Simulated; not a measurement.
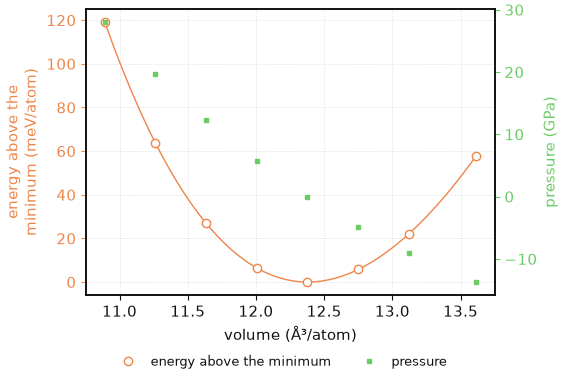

Calculation: third-order Birch-Murnaghan fit to density functional energies at scaled volumes of the given relaxed cell, shape and atoms relaxed at each volume (as far as symmetry leaves them free); energies count from the fitted minimum; plane waves with PAW datasets, Γ-centred k mesh. Level: LDA, no spin polarisation.

wave cutoff 420 eV; k mesh 6×6×6; occupations Gaussian; smearing width 0.02 eV.

Cell as given: a = 5.735 Å, b = 5.735 Å, c = 5.735 Å, α = 56.87°, β = 56.87°, γ = 56.87°; 10 atoms.

Figure. Energy above the minimum and pressure against volume for In₂O₃, space group R-3c (No. 167).

A third-order Birch–Murnaghan fit gives V0 = 12.38 Å³/atom, B0 = 175 GPa and B′ = 3.7. The energy above the minimum is 119.1 meV/atom at volume 10.891 Å³/atom and 57.7 meV/atom at 13.614 Å³/atom; the lowest computed point is at volume 12.377 Å³/atom (−0.1 meV/atom), in a single well. The pressure falls from 28.08 GPa at volume 10.891 Å³/atom to −13.75 GPa at 13.614 Å³/atom, and changes sign near 12.38 Å³/atom.

Keep in mind: a crossing between the sampled k points may be missed.

Wall-clock times with 10 atoms in the input, where recorded: LDA fixed-volume relaxation (7 runs), 36 to 67 s each on 2 threads of Arm Neoverse V1; LDA cell relaxation, 2.9 min on 2 threads of Intel Xeon at 2.5 GHz (Skylake/Cascade Lake). This isn't a like-for-like benchmark. The hosts were shared with other jobs. The program was a development build.
